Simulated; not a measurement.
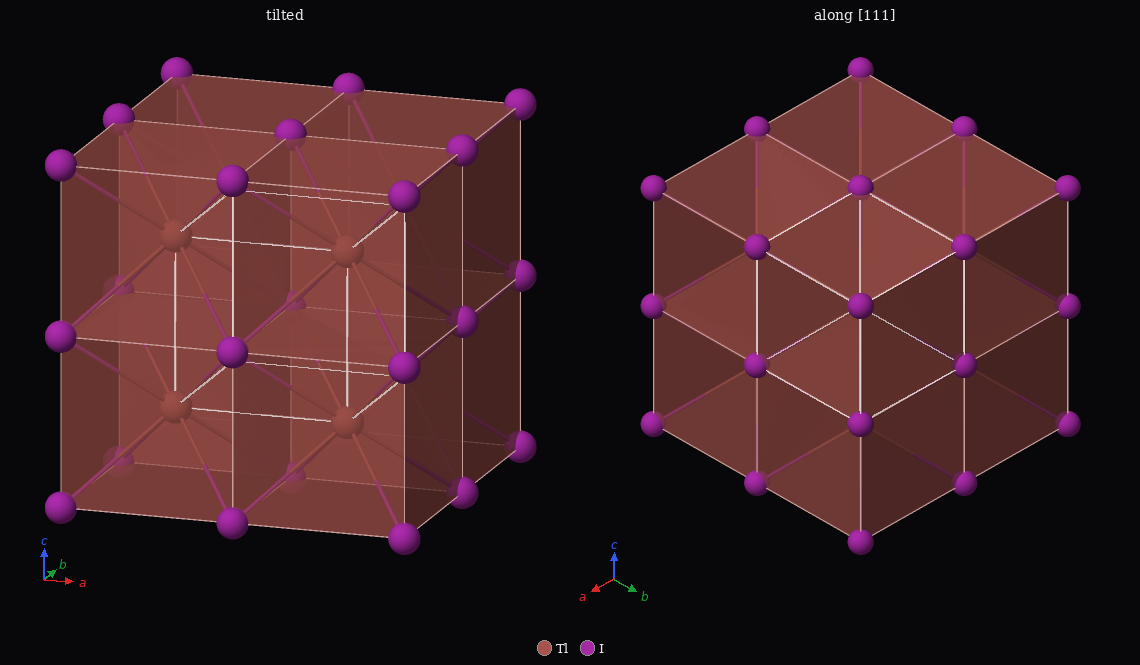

Crystal structure, polyhedral style, seen slightly off an axis and along [111]. The lines enclose the unit cell; boundary atoms appear with their images. A few atoms beyond the faces are included. Cell: a = 4.198 Å, b = 4.198 Å, c = 4.114 Å, α = 90.00°, β = 90.00°, γ = 90.00°.

Give a description of the structure.

The formula is TlI. Strictly the space group is P4/mmm (No. 123, within 0.01 Å). It is a distorted form of a primitive cubic structure, space group Pm-3m (No. 221) within 0.25 Å: caesium chloride (CsCl, B2) type. Content of the cell: 1 Tl, 1 I (Z = 1). The polyhedra are TlI8 cubes; they share corners, edges and faces. Tl is surrounded by eight I in a cubic arrangement at about 3.6 Å. Each I atom has eight Tl in a cubic arrangement at about 3.6 Å around it. The bonds build a three-dimensional framework.

Provenance: a structure as deposited in the Crystallography Open Database. The cell was then strained or its atoms displaced on purpose. It was run through an electronic-structure code as a DFT input.

Timing: the run behind this (2 atoms in its input) needed 6.2 s of wall time on one thread of Arm Neoverse V2, with a peak memory of 0.47 GiB. Command: `dft run input.yaml --threads 1 --pin off --max-ram 3072MiB --backend cpu --events-out ev --progress --plain --runs-dir out`. The host was shared with other jobs. The program was a development build.
